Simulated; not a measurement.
**Geometry relaxation of MgO (part 3 of 3)**

The same run, continued: MgO (interface cell, 24 atoms in the cell); DFT PBEsol, scalar-relativistic, plane waves, PAW, no spin polarisation; cutoff 420 eV, 12×12×1 k-mesh, Gaussian smearing of 0.05 eV. The structure derives from an entry of the Crystallography Open Database. It belongs to a series of runs on one base structure; here: symmetric tilt boundary Sigma 3 (1 1 1), mirror on a plane, shift [0, 0].

Geometry of the input (Å; fractional positions):
```
2.9799  0.0000  0.0000
-1.4900  2.5807  0.0000
0.0000  0.0000  29.1972
Mg 0.0000  0.0000  0.0000
O  0.0000  0.0000  0.1250
Mg 0.3333  0.6667  0.0833
O  0.6667  0.3333  0.0417
Mg 0.6667  0.3333  0.1667
O  0.3333  0.6667  0.2083
Mg 1.0000  1.0000  0.2500
O  1.0000  0.0000  0.3750
Mg 0.3333  0.6667  0.3333
O  0.6667  0.3333  0.2917
Mg 0.6667  0.3333  0.4167
O  0.3333  0.6667  0.4583
O  0.0000  0.0000  0.8750
Mg 0.3333  0.6667  0.9167
O  0.6667  0.3333  0.9583
Mg 0.6667  0.3333  0.8333
O  0.3333  0.6667  0.7917
Mg 1.0000  1.0000  0.7500
O  1.0000  0.0000  0.6250
Mg 0.3333  0.6667  0.6667
O  0.6667  0.3333  0.7083
Mg 0.6667  0.3333  0.5833
O  0.3333  0.6667  0.5417
Mg 1.0000  1.0000  0.5000
```

### File populations.tsv
```
# site	symbol	l	j	q
# orbitals = lowdin
# n_electrons = 192.000000
# spilling = 0.009577
0	Mg	0_2S	-	1.996219
0	Mg	0_3S	-	0.494016
0	Mg	1_2P	-	5.999784
1	O	0_2S	-	1.848264
1	O	1_2P	-	5.526950
2	Mg	0_2S	-	1.995942
2	Mg	0_3S	-	0.478517
2	Mg	1_2P	-	5.999746
3	O	0_2S	-	1.856035
3	O	1_2P	-	5.504639
4	Mg	0_2S	-	1.995807
4	Mg	0_3S	-	0.477972
4	Mg	1_2P	-	5.999747
5	O	0_2S	-	1.848179
5	O	1_2P	-	5.526779
6	Mg	0_2S	-	1.995808
6	Mg	0_3S	-	0.477905
6	Mg	1_2P	-	5.999747
7	O	0_2S	-	1.848264
7	O	1_2P	-	5.526950
8	Mg	0_2S	-	1.995807
8	Mg	0_3S	-	0.477972
8	Mg	1_2P	-	5.999747
9	O	0_2S	-	1.848179
9	O	1_2P	-	5.526779
10	Mg	0_2S	-	1.995942
10	Mg	0_3S	-	0.478517
10	Mg	1_2P	-	5.999746
11	O	0_2S	-	1.856035
11	O	1_2P	-	5.504639
12	O	0_2S	-	1.848264
12	O	1_2P	-	5.526950
13	Mg	0_2S	-	1.995942
13	Mg	0_3S	-	0.478517
13	Mg	1_2P	-	5.999746
14	O	0_2S	-	1.856035
14	O	1_2P	-	5.504639
15	Mg	0_2S	-	1.995807
15	Mg	0_3S	-	0.477972
15	Mg	1_2P	-	5.999747
16	O	0_2S	-	1.848179
16	O	1_2P	-	5.526779
17	Mg	0_2S	-	1.995808
17	Mg	0_3S	-	0.477905
17	Mg	1_2P	-	5.999747
18	O	0_2S	-	1.848264
18	O	1_2P	-	5.526950
19	Mg	0_2S	-	1.995807
19	Mg	0_3S	-	0.477972
19	Mg	1_2P	-	5.999747
20	O	0_2S	-	1.848179
20	O	1_2P	-	5.526779
21	Mg	0_2S	-	1.995942
21	Mg	0_3S	-	0.478517
21	Mg	1_2P	-	5.999746
22	O	0_2S	-	1.856035
22	O	1_2P	-	5.504639
23	Mg	0_2S	-	1.996219
23	Mg	0_3S	-	0.494016
23	Mg	1_2P	-	5.999784
```

### Trajectory as extended XYZ (Å, eV, eV/Å), 7 frames, from step=1 to step=7
```
24
Lattice="2.9799 0.0000 0.0000 -1.4900 2.5807 0.0000 0.0000 0.0000 29.1972" Properties=species:S:1:pos:R:3:forces:R:3 step=1 energy=-29709.29534 pressure_GPa=1.13
Mg    0.0000    0.0000    0.0000    0.0000   0.0000   0.0000
O     0.0000    0.0000    3.6497    0.0000   0.0000   0.0035
Mg    0.0000    1.7205    2.4331    0.0000   0.0000   0.1937
O     1.4900    0.8602    1.2166    0.0000   0.0000   1.1004
Mg    1.4900    0.8602    4.8662    0.0000   0.0000  -0.0042
O     0.0000    1.7205    6.0828    0.0000   0.0000   0.0001
Mg    1.4900    2.5807    7.2993    0.0000   0.0000   0.0000
O     2.9799    0.0000   10.9490    0.0000   0.0000  -0.0035
Mg    0.0000    1.7205    9.7324    0.0000   0.0000   0.0042
O     1.4900    0.8602    8.5159    0.0000   0.0000  -0.0001
Mg    1.4900    0.8602   12.1655    0.0000   0.0000  -0.1937
O     0.0000    1.7205   13.3821    0.0000   0.0000  -1.1004
O     0.0000    0.0000   25.5476    0.0000   0.0000  -0.0035
Mg    0.0000    1.7205   26.7641    0.0000   0.0000  -0.1937
O     1.4900    0.8602   27.9807    0.0000   0.0000  -1.1004
Mg    1.4900    0.8602   24.3310    0.0000   0.0000   0.0042
O     0.0000    1.7205   23.1145    0.0000   0.0000  -0.0001
Mg    1.4900    2.5807   21.8979    0.0000   0.0000   0.0000
O     2.9799    0.0000   18.2483    0.0000   0.0000   0.0035
Mg    0.0000    1.7205   19.4648    0.0000   0.0000  -0.0042
O     1.4900    0.8602   20.6814    0.0000   0.0000   0.0001
Mg    1.4900    0.8602   17.0317    0.0000   0.0000   0.1937
O     0.0000    1.7205   15.8152    0.0000   0.0000   1.1004
Mg    1.4900    2.5807   14.5986    0.0000   0.0000   0.0000
24
Lattice="2.9799 0.0000 0.0000 -1.4900 2.5807 0.0000 0.0000 0.0000 29.4723" Properties=species:S:1:pos:R:3:forces:R:3 step=2 energy=-29709.47539 pressure_GPa=-0.62
Mg    0.0000    0.0000    0.0000    0.0000   0.0000   0.0000
O     0.0000    0.0000    3.7202    0.0000   0.0000  -0.0013
Mg    0.0000    1.7205    2.5046    0.0000   0.0000  -0.0763
O     1.4900    0.8602    1.2814    0.0000   0.0000   0.2683
Mg    1.4900    0.8602    4.9359    0.0000   0.0000   0.0017
O     0.0000    1.7205    6.1520    0.0000   0.0000   0.0010
Mg    1.4900    2.5807    7.3681    0.0000   0.0000   0.0000
O     2.9799    0.0000   11.0159    0.0000   0.0000   0.0013
Mg    0.0000    1.7205    9.8002    0.0000   0.0000  -0.0017
O     1.4900    0.8602    8.5842    0.0000   0.0000  -0.0010
Mg    1.4900    0.8602   12.2316    0.0000   0.0000   0.0763
O     0.0000    1.7205   13.4548    0.0000   0.0000  -0.2683
O     0.0000    0.0000   25.7521    0.0000   0.0000   0.0013
Mg    0.0000    1.7205   26.9677    0.0000   0.0000   0.0763
O     1.4900    0.8602   28.1909    0.0000   0.0000  -0.2683
Mg    1.4900    0.8602   24.5364    0.0000   0.0000  -0.0017
O     0.0000    1.7205   23.3203    0.0000   0.0000  -0.0010
Mg    1.4900    2.5807   22.1042    0.0000   0.0000   0.0000
O     2.9799    0.0000   18.4564    0.0000   0.0000  -0.0013
Mg    0.0000    1.7205   19.6721    0.0000   0.0000   0.0017
O     1.4900    0.8602   20.8881    0.0000   0.0000   0.0010
Mg    1.4900    0.8602   17.2407    0.0000   0.0000  -0.0763
O     0.0000    1.7205   16.0175    0.0000   0.0000   0.2683
Mg    1.4900    2.5807   14.7362    0.0000   0.0000   0.0000
24
Lattice="2.9799 0.0000 0.0000 -1.4900 2.5807 0.0000 0.0000 0.0000 29.4984" Properties=species:S:1:pos:R:3:forces:R:3 step=3 energy=-29709.48145 pressure_GPa=-0.77
Mg    0.0000    0.0000    0.0000    0.0000   0.0000   0.0000
O     0.0000    0.0000    3.7268    0.0000   0.0000   0.0007
Mg    0.0000    1.7205    2.5112    0.0000   0.0000  -0.0480
O     1.4900    0.8602    1.2939    0.0000   0.0000   0.0717
Mg    1.4900    0.8602    4.9426    0.0000   0.0000   0.0011
O     0.0000    1.7205    6.1586    0.0000   0.0000   0.0003
Mg    1.4900    2.5807    7.3746    0.0000   0.0000   0.0000
O     2.9799    0.0000   11.0224    0.0000   0.0000  -0.0007
Mg    0.0000    1.7205    9.8066    0.0000   0.0000  -0.0011
O     1.4900    0.8602    8.5906    0.0000   0.0000  -0.0003
Mg    1.4900    0.8602   12.2380    0.0000   0.0000   0.0480
O     0.0000    1.7205   13.4552    0.0000   0.0000  -0.0717
O     0.0000    0.0000   25.7715    0.0000   0.0000  -0.0007
Mg    0.0000    1.7205   26.9871    0.0000   0.0000   0.0480
O     1.4900    0.8602   28.2044    0.0000   0.0000  -0.0717
Mg    1.4900    0.8602   24.5558    0.0000   0.0000  -0.0011
O     0.0000    1.7205   23.3398    0.0000   0.0000  -0.0003
Mg    1.4900    2.5807   22.1238    0.0000   0.0000   0.0000
O     2.9799    0.0000   18.4760    0.0000   0.0000   0.0007
Mg    0.0000    1.7205   19.6918    0.0000   0.0000   0.0011
O     1.4900    0.8602   20.9078    0.0000   0.0000   0.0003
Mg    1.4900    0.8602   17.2604    0.0000   0.0000  -0.0480
O     0.0000    1.7205   16.0431    0.0000   0.0000   0.0717
Mg    1.4900    2.5807   14.7492    0.0000   0.0000   0.0000
24
Lattice="2.9799 0.0000 0.0000 -1.4900 2.5807 0.0000 0.0000 0.0000 29.4828" Properties=species:S:1:pos:R:3:forces:R:3 step=4 energy=-29709.48246 pressure_GPa=-0.69
Mg    0.0000    0.0000    0.0000    0.0000   0.0000   0.0000
O     0.0000    0.0000    3.7233    0.0000   0.0000  -0.0020
Mg    0.0000    1.7205    2.5075    0.0000   0.0000   0.0159
O     1.4900    0.8602    1.2969    0.0000   0.0000  -0.0177
Mg    1.4900    0.8602    4.9386    0.0000   0.0000   0.0072
O     0.0000    1.7205    6.1549    0.0000   0.0000  -0.0030
Mg    1.4900    2.5807    7.3707    0.0000   0.0000   0.0000
O     2.9799    0.0000   11.0182    0.0000   0.0000   0.0020
Mg    0.0000    1.7205    9.8028    0.0000   0.0000  -0.0072
O     1.4900    0.8602    8.5866    0.0000   0.0000   0.0030
Mg    1.4900    0.8602   12.2340    0.0000   0.0000  -0.0159
O     0.0000    1.7205   13.4445    0.0000   0.0000   0.0177
O     0.0000    0.0000   25.7596    0.0000   0.0000   0.0020
Mg    0.0000    1.7205   26.9754    0.0000   0.0000  -0.0159
O     1.4900    0.8602   28.1859    0.0000   0.0000   0.0177
Mg    1.4900    0.8602   24.5442    0.0000   0.0000  -0.0072
O     0.0000    1.7205   23.3280    0.0000   0.0000   0.0030
Mg    1.4900    2.5807   22.1121    0.0000   0.0000   0.0000
O     2.9799    0.0000   18.4647    0.0000   0.0000  -0.0020
Mg    0.0000    1.7205   19.6800    0.0000   0.0000   0.0072
O     1.4900    0.8602   20.8963    0.0000   0.0000  -0.0030
Mg    1.4900    0.8602   17.2489    0.0000   0.0000   0.0159
O     0.0000    1.7205   16.0383    0.0000   0.0000  -0.0177
Mg    1.4900    2.5807   14.7414    0.0000   0.0000   0.0000
24
Lattice="2.9799 0.0000 0.0000 -1.4900 2.5807 0.0000 0.0000 0.0000 29.4828" Properties=species:S:1:pos:R:3:forces:R:3 step=5 energy=-29709.49270 pressure_GPa=-0.61
Mg    0.0000    0.0000    0.0000    0.0000   0.0000   0.0000
O     0.0000    0.0000    3.7233    0.0000   0.0000  -0.0021
Mg    0.0000    1.7205    2.5075    0.0000   0.0000   0.0159
O     1.4900    0.8602    1.2969    0.0000   0.0000  -0.0182
Mg    1.4900    0.8602    4.9386    0.0000   0.0000   0.0072
O     0.0000    1.7205    6.1549    0.0000   0.0000  -0.0030
Mg    1.4900    2.5807    7.3707    0.0000   0.0000   0.0000
O     2.9799    0.0000   11.0182    0.0000   0.0000   0.0021
Mg    0.0000    1.7205    9.8028    0.0000   0.0000  -0.0072
O     1.4900    0.8602    8.5866    0.0000   0.0000   0.0030
Mg    1.4900    0.8602   12.2340    0.0000   0.0000  -0.0159
O     0.0000    1.7205   13.4445    0.0000   0.0000   0.0182
O     0.0000    0.0000   25.7596    0.0000   0.0000   0.0021
Mg    0.0000    1.7205   26.9754    0.0000   0.0000  -0.0159
O     1.4900    0.8602   28.1859    0.0000   0.0000   0.0182
Mg    1.4900    0.8602   24.5442    0.0000   0.0000  -0.0072
O     0.0000    1.7205   23.3280    0.0000   0.0000   0.0030
Mg    1.4900    2.5807   22.1121    0.0000   0.0000   0.0000
O     2.9799    0.0000   18.4647    0.0000   0.0000  -0.0021
Mg    0.0000    1.7205   19.6800    0.0000   0.0000   0.0072
O     1.4900    0.8602   20.8963    0.0000   0.0000  -0.0030
Mg    1.4900    0.8602   17.2489    0.0000   0.0000   0.0159
O     0.0000    1.7205   16.0383    0.0000   0.0000  -0.0182
Mg    1.4900    2.5807   14.7414    0.0000   0.0000   0.0000
24
Lattice="2.9799 0.0000 0.0000 -1.4900 2.5807 0.0000 0.0000 0.0000 29.5018" Properties=species:S:1:pos:R:3:forces:R:3 step=6 energy=-29709.49227 pressure_GPa=-0.71
Mg    0.0000    0.0000    0.0000    0.0000   0.0000   0.0000
O     0.0000    0.0000    3.7262    0.0000   0.0000   0.0000
Mg    0.0000    1.7205    2.5098    0.0000   0.0000   0.0001
O     1.4900    0.8602    1.2970    0.0000   0.0000  -0.0001
Mg    1.4900    0.8602    4.9425    0.0000   0.0000   0.0001
O     0.0000    1.7205    6.1590    0.0000   0.0000  -0.0001
Mg    1.4900    2.5807    7.3755    0.0000   0.0000   0.0000
O     2.9799    0.0000   11.0247    0.0000   0.0000   0.0000
Mg    0.0000    1.7205    9.8084    0.0000   0.0000  -0.0001
O     1.4900    0.8602    8.5919    0.0000   0.0000   0.0001
Mg    1.4900    0.8602   12.2411    0.0000   0.0000  -0.0001
O     0.0000    1.7205   13.4539    0.0000   0.0000   0.0001
O     0.0000    0.0000   25.7756    0.0000   0.0000   0.0000
Mg    0.0000    1.7205   26.9920    0.0000   0.0000  -0.0001
O     1.4900    0.8602   28.2048    0.0000   0.0000   0.0001
Mg    1.4900    0.8602   24.5593    0.0000   0.0000  -0.0001
O     0.0000    1.7205   23.3428    0.0000   0.0000   0.0001
Mg    1.4900    2.5807   22.1264    0.0000   0.0000   0.0000
O     2.9799    0.0000   18.4771    0.0000   0.0000   0.0000
Mg    0.0000    1.7205   19.6934    0.0000   0.0000   0.0001
O     1.4900    0.8602   20.9099    0.0000   0.0000  -0.0001
Mg    1.4900    0.8602   17.2607    0.0000   0.0000   0.0001
O     0.0000    1.7205   16.0479    0.0000   0.0000  -0.0001
Mg    1.4900    2.5807   14.7509    0.0000   0.0000   0.0000
24
Lattice="2.9799 0.0000 0.0000 -1.4900 2.5807 0.0000 0.0000 0.0000 29.5018" Properties=species:S:1:pos:R:3:forces:R:3 step=7 energy=-29709.49292 pressure_GPa=-0.71
Mg    0.0000    0.0000    0.0000    0.0000   0.0000   0.0000
O     0.0000    0.0000    3.7262    0.0000   0.0000   0.0000
Mg    0.0000    1.7205    2.5098    0.0000   0.0000   0.0001
O     1.4900    0.8602    1.2970    0.0000   0.0000  -0.0002
Mg    1.4900    0.8602    4.9425    0.0000   0.0000   0.0001
O     0.0000    1.7205    6.1590    0.0000   0.0000  -0.0001
Mg    1.4900    2.5807    7.3755    0.0000   0.0000   0.0000
O     2.9799    0.0000   11.0247    0.0000   0.0000   0.0000
Mg    0.0000    1.7205    9.8084    0.0000   0.0000  -0.0001
O     1.4900    0.8602    8.5919    0.0000   0.0000   0.0001
Mg    1.4900    0.8602   12.2411    0.0000   0.0000  -0.0001
O     0.0000    1.7205   13.4539    0.0000   0.0000   0.0002
O     0.0000    0.0000   25.7756    0.0000   0.0000   0.0000
Mg    0.0000    1.7205   26.9920    0.0000   0.0000  -0.0001
O     1.4900    0.8602   28.2048    0.0000   0.0000   0.0002
Mg    1.4900    0.8602   24.5593    0.0000   0.0000  -0.0001
O     0.0000    1.7205   23.3428    0.0000   0.0000   0.0001
Mg    1.4900    2.5807   22.1264    0.0000   0.0000   0.0000
O     2.9799    0.0000   18.4771    0.0000   0.0000   0.0000
Mg    0.0000    1.7205   19.6934    0.0000   0.0000   0.0001
O     1.4900    0.8602   20.9099    0.0000   0.0000  -0.0001
Mg    1.4900    0.8602   17.2607    0.0000   0.0000   0.0001
O     0.0000    1.7205   16.0479    0.0000   0.0000  -0.0002
Mg    1.4900    2.5807   14.7509    0.0000   0.0000   0.0000
```

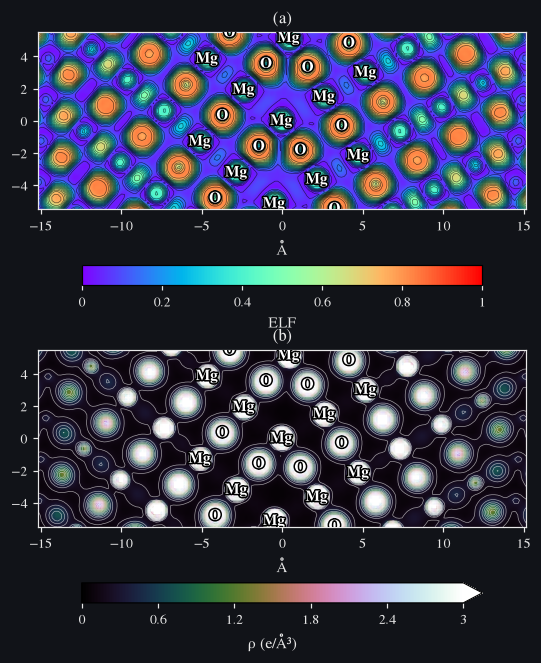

**Figure 1.** (a) ELF; (b) valence pseudo-density on the (111) plane of the calculation cell. Mg–O (2.11 Å): ρ is about 0.34 e/Å³ halfway; the ELF is about 0.30 at the midpoint, which marks ionic bonding with no shared pair. Mg–O (2.15 Å): ρ is about 0.31 e/Å³ halfway; the ELF is about 0.35 at the midpoint, which marks a closed-shell, largely ionic contact. Away from the nuclei the density in this plane falls to 0.05 e/Å³ at its lowest. The fields are those of the smooth PAW valence density.

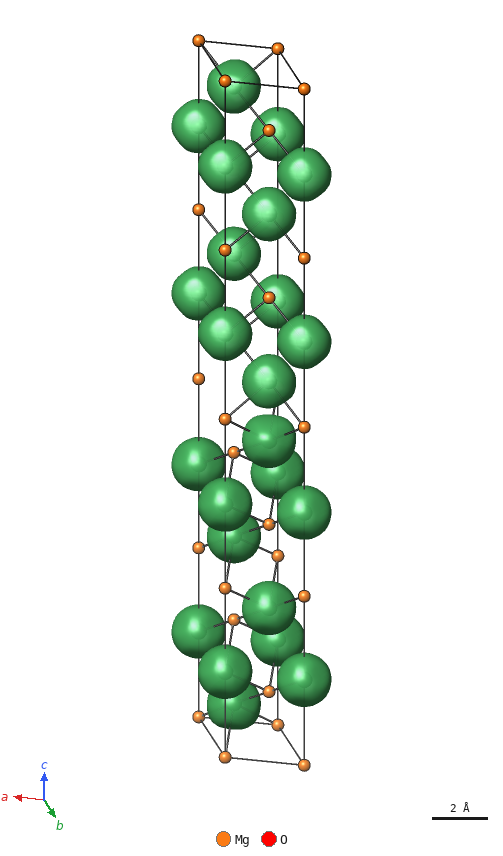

**Figure 2.** Isosurface of the electron localisation function at 0.6 (green), seen at an oblique angle. Core shells and regions of very low density are left out. Sticks mark near contacts. The outline is the calculation cell. Values along some short contacts: Mg–O (2.10 Å): the ELF is about 0.30 at the midpoint, which marks ionic bonding with no shared pair. Mg–O (2.15 Å): the ELF is about 0.35 at the midpoint, as expected for ionic bonding with no shared pair.

### Results in brief

```tsv
quantity	value
outcome	converged
electrons treated	192
free energy	−29709.4929 eV
Fermi energy	10.031 eV
gap on the k-point mesh	4.12 eV
final volume	226.88 Å³
largest force (length of the vector) at the end	under 0.001 eV/Å
wall time	97 s (CPU time 3.2 min)
peak memory	0.88 GiB
```

Hardware used: 2 threads of AMD EPYC 7R43 (Zen 3). The host was shared, and the program was a development build.
